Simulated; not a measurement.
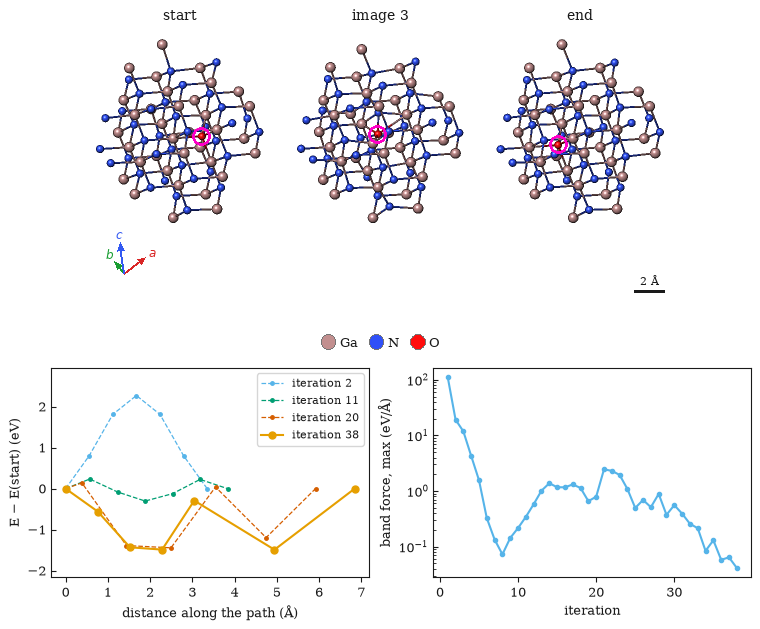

A nudged-elastic-band calculation for a defect cell of composition Ga8N8O (17 atoms in the cell). Images are numbered from 0 (start) to 6 (end). The plot follows the band through its iterations. The picture is a ball-and-stick view of the atoms within 5.8 Å of the middle of the path, seen slightly off an axis. The moving atom is ringed, with any periodic copies. Bonds to atoms that aren't drawn are left out.

Theory: DFT PBE, scalar-relativistic, plane waves, PAW. Settings: plane-wave cutoff 420 eV; k-point mesh 3 × 3 × 3; Gaussian smearing 0.02 eV; 5 movable images; climbing image.

> Did the band converge, and can the barrier be trusted?

The result isn't final. The band hadn't converged when the run stopped after 38 iterations. The largest component of the band force went from 110 to 0.041 eV/Å. The first iteration put the highest image at 21.34 eV. Relative to the start the highest point is image 0 at 0.00 eV and the end lies at 0.00 eV, but the profile dips to −1.49 eV at image 5 on the way, so there may be an intermediate minimum, or an end is no minimum.

Limits of the set-up: the periodic images lie only 6.4 Å apart, so the values are limited by the cell's size.

Time and hardware: a run of the PBE path search behind this (17 atoms in its input) lasted 39 min of wall time on 4 threads of Arm Neoverse V1, with a peak memory of 1.9 GiB. Launch command: `dft run input.yaml --threads 4 --pin off --max-ram 8192MiB --backend cpu --events-out ev --progress --plain --runs-dir out`. The host was shared, and the program was a development build.
